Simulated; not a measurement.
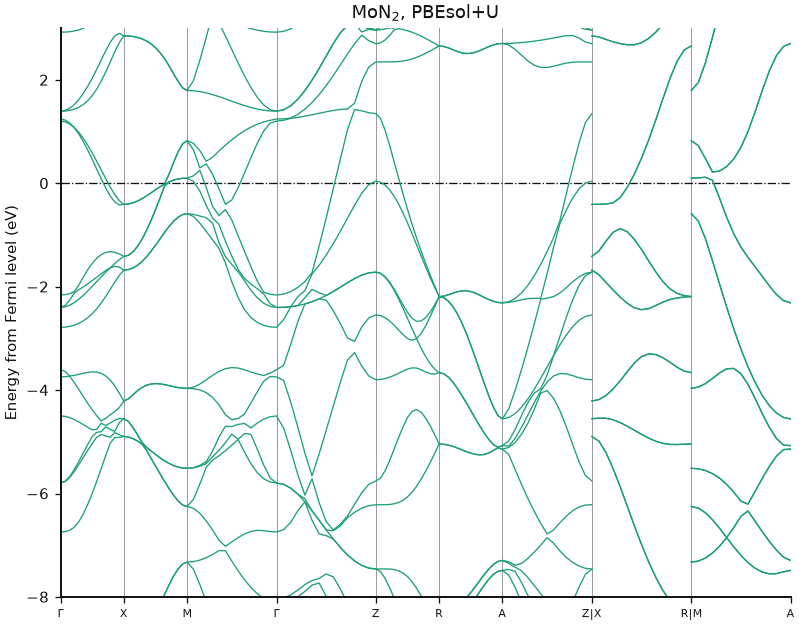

Write a caption that states what the plot shows.

Band structure of MoN2, space group P4/mbm (No. 127), 6 atoms in the cell (a = 4.348 Å, c = 2.767 Å (tetragonal axes)). Computed with an electronic-structure code: PBEsol, Mo d U = 5 eV, built-in PAW, no spin polarisation, no spin-orbit coupling, 6×6×10 k mesh, 420 eV cutoff, Fermi-Dirac smearing of 0.05 eV. Energies are counted from the Fermi level.

A metal: 4 bands cross the Fermi level along this path. Bands cross the Fermi level on Γ–X, X–M, M–Γ, Γ–Z, Z–R, A–Z, X–R and M–A, and not on R–A. At A the nearest levels lie 2.31 eV below and 2.71 eV above the Fermi level.

The PAW data sets were made with another functional. The cell is at −9 GPa in this functional. Most measured crystals of this composition in the Crystallography Open Database have another space group (No. 160).

Run time: the PBEsol+U band structure behind this (6 atoms in its input) took 9 s of wall time on 2 threads of Arm Neoverse V1, with a peak memory of 0.47 GiB. The host was shared, so the time is rough. The program was a development build.
